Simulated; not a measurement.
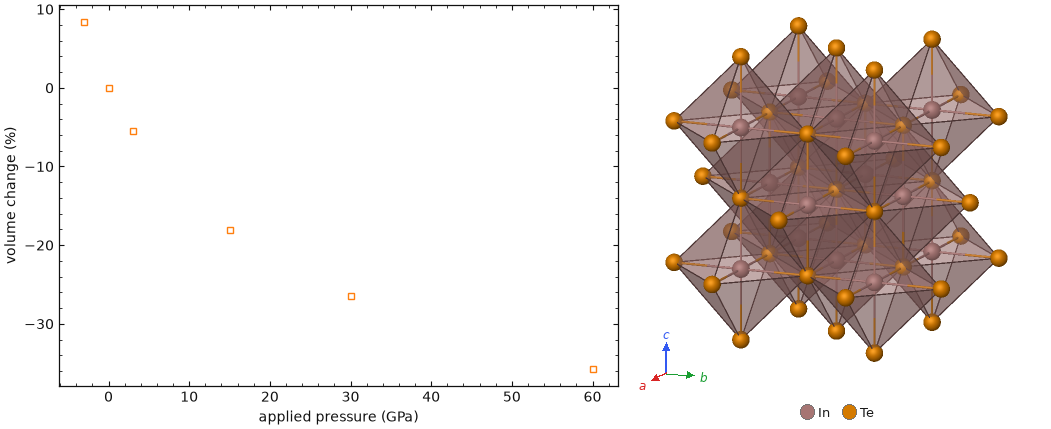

The picture above shows the volume change against applied pressure for InTe, space group Fm-3m (No. 225). The conventional cell is drawn beside the plot.

Starting cell:
```xyz
2
Lattice="0.0000 3.1145 3.1145 3.1145 0.0000 3.1145 3.1145 3.1145 0.0000" Properties=species:S:1:pos:R:3 pbc="T T T"
In    0.0000    0.0000    0.0000
Te    3.1145    3.1145    3.1145
```

Calculation: volume, enthalpy and cell of a crystal along a series of hydrostatic pressures at zero temperature, keeping its symmetry; changes are against the given cell; the k mesh follows the cell and the gap; plane waves with PAW datasets, Γ-centred k mesh. Level: r2SCAN, no spin polarisation.

wave cutoff 500 eV; occupations Gaussian; k mesh at zero pressure 12×12×12; smearing width at zero pressure 0.1 eV.

The point at applied pressure 8 GPa is left out of the plot. What does the calculation give there?

| applied pressure (GPa) | volume change (%) |
| --- | --- |
| 8 | −11.97 |

Time and hardware: 7 timed runs behind this (inputs of 2 atoms) took 44 to 67 s of wall time each (median 48 s), on one thread (processor not recorded). Of these: r2SCAN cell relaxation, 48 s. The program was a development build.
